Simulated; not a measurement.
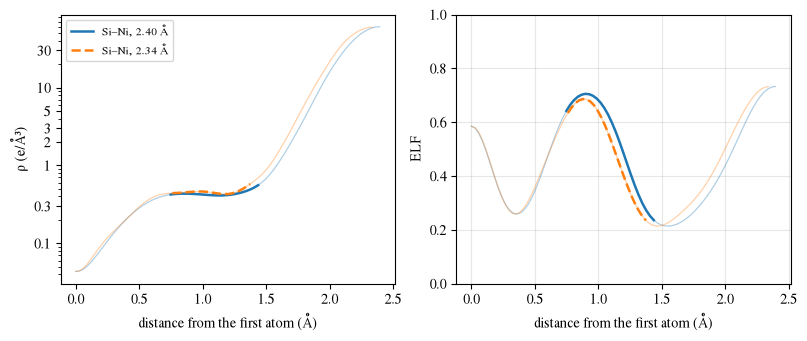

*SiNi. Valence electron density and ELF along straight lines between neighbouring atoms. Thin, pale parts lie inside the atomic spheres.*

Space group Pmmn; the program warned that a starting moment wasn't kept; spin-polarised, but the moments vanished.

Level of theory: DFT, PBE, PAW with the program's default frozen-core files, scalar-relativistic.

In a PAW calculation such maps are meaningful between the atoms, not at the nuclei.

```
Si Ni
1.0
     3.02662    0.00000    0.00000
     0.00000    3.27350    0.00000
     0.00000    0.00000    4.69776
Si Ni
2 2
Direct
  0.50000 0.50000 0.84230
  0.00000 0.00000 0.15770
  0.50000 0.50000 0.34422
  0.00000 0.00000 0.65578
```

> Compare the contacts.

Si–Ni (2.40 Å): ρ at the midpoint is about 0.42 e/Å³; the ELF peaks at about 0.70 in the valence shell of Si, 0.9 Å from its nucleus, and is about 0.50 at the midpoint.
Si–Ni (2.34 Å): ρ at the midpoint is about 0.43 e/Å³; the ELF peaks at about 0.70 in the valence shell of Si, 0.9 Å from its nucleus, and is about 0.45 at the midpoint.

Run time: the run behind this (4 atoms in its input) took 59 s of wall time on one thread of Intel Xeon 6975P-C (Granite Rapids), with a peak memory of 0.67 GiB. The host was shared, so the time is rough. The program was a development build.
